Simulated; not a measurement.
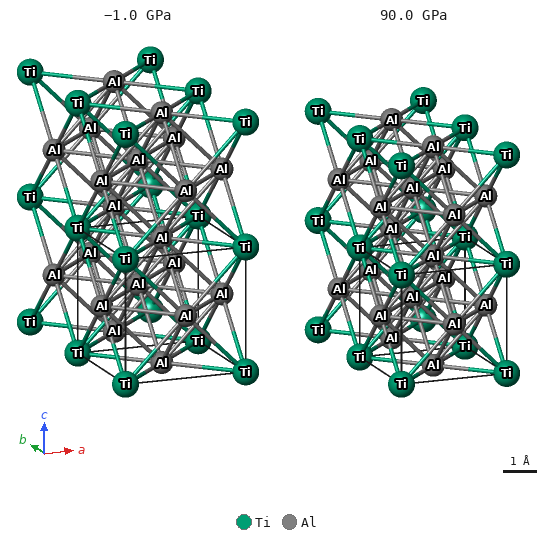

A crystal of TiAl3 (set up in Pm-3m), relaxed (cell and atoms) at several target pressures. The picture shows the first and the last member. The picture is a ball-and-stick view of the cell of the calculation, repeated 1 × 2 × 2 with one cell outlined, seen slightly off an axis.

Computed with an electronic-structure code: DFT PBE, scalar-relativistic, plane waves, PAW. Settings: plane-wave cutoff 420 eV; k-point mesh 10 × 10 × 10 at −1.0 to 12.0, 12 × 12 × 12 at 25.0 to 90.0 GPa; occupations gaussian; smearing width 0.1 eV; no spin polarisation; cell and atoms relaxed; force threshold 0.008 eV/Å.

| pressure (GPa) | volume (Å³/atom) | a (Å) |
| --- | --- | --- |
| −1.0 | 15.913 | 3.993 |
| 0.0 | 15.758 | 3.980 |
| 1.0 | ? | ? |
| 4.0 | 15.207 | 3.933 |
| 12.0 | 14.350 | 3.857 |
| 25.0 | 13.320 | 3.763 |
| 50.0 | 11.987 | 3.633 |
| 90.0 | 10.643 | 3.492 |

Estimate the missing row from the others, and compare with the calculation.

Answer. Murnaghan's form V = V₀(1 + B′P/B₀)^(−1/B′), with V₀ = 15.758 Å³ from the row at zero pressure, fits the other rows with B₀ = 110 GPa and B′ = 3.40 (largest miss 0.020 Å³). At 1.0 GPa it gives 15.758 × (1 + 3.40 × 1.0/110)^(−1/3.40) = 15.618 Å³ per atom. The calculation gives 15.604 Å³/atom (a = 3.967 Å). The estimate is 0.014 Å³/atom too high. From the first member to the last: Al–Ti 2.823 → 2.469 Å, Al–Al 2.823 → 2.469 Å.

The whole series:

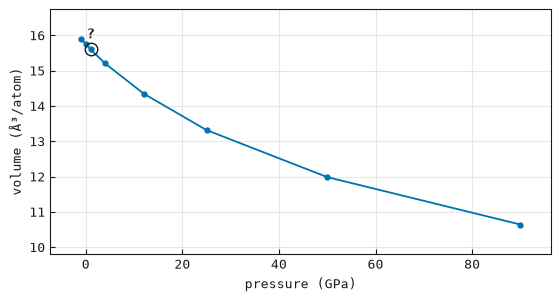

Time and hardware: 8 of the runs behind this (inputs of 4 atoms) took 7.2 to 17 s of wall time each (median 12 s), on one thread of Arm Neoverse V2. Of these: PBE cell relaxation, 11 s. Launch command: `dft run input.yaml --threads 1 --pin off --max-ram 2560MiB --backend cpu --events-out ev --progress --plain --runs-dir out`. The hosts were shared with other jobs. The program was a development build.
